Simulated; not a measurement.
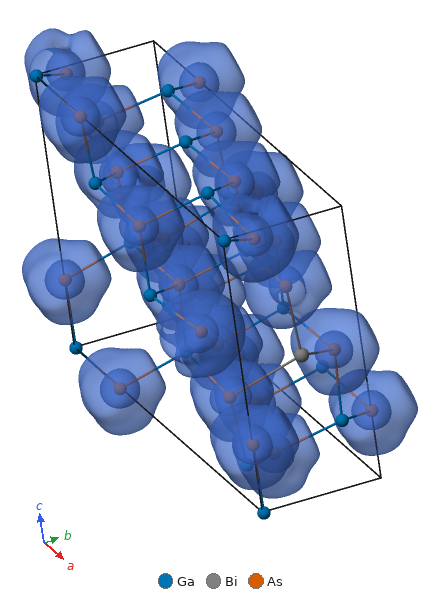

*Ga14BiAs16 (cell with a defect). Isosurface of the electron localisation function at 0.55 (blue), seen slightly off an axis. Only the valence region is drawn (cores and ρ < 0.01 e/Å³ removed). Sticks mark near contacts.*

The SCF solution may not be the lowest one; the program warned that a starting moment wasn't kept; spin-polarised, but the moments vanished.

Level of theory: DFT PBE, scalar-relativistic, plane waves, PAW.

Core electrons are frozen (PAW), and the valence fields are smoothed inside the atomic spheres.

Describe the localisation domains.

At this value the surface marks out 16 regions on As in which the atom's valence shell and bonds are merged, counted in one cell of 31 atoms. Any copies at cell faces, edges or corners count once. Profiles from the grid: Ga–As (2.46 Å): the ELF is about 0.70 at the midpoint. Bi–As (2.74 Å): the ELF peaks at about 0.70 in the valence shell of As, 1.2 Å from its nucleus, and is about 0.60 at the midpoint.

Timing: the PBE relaxation behind this (31 atoms in its input) needed 11 min (wall time) on 8 threads of Arm Neoverse V2, with a peak memory of 8.9 GiB. The host was shared, so the time is rough. The program was a development build.
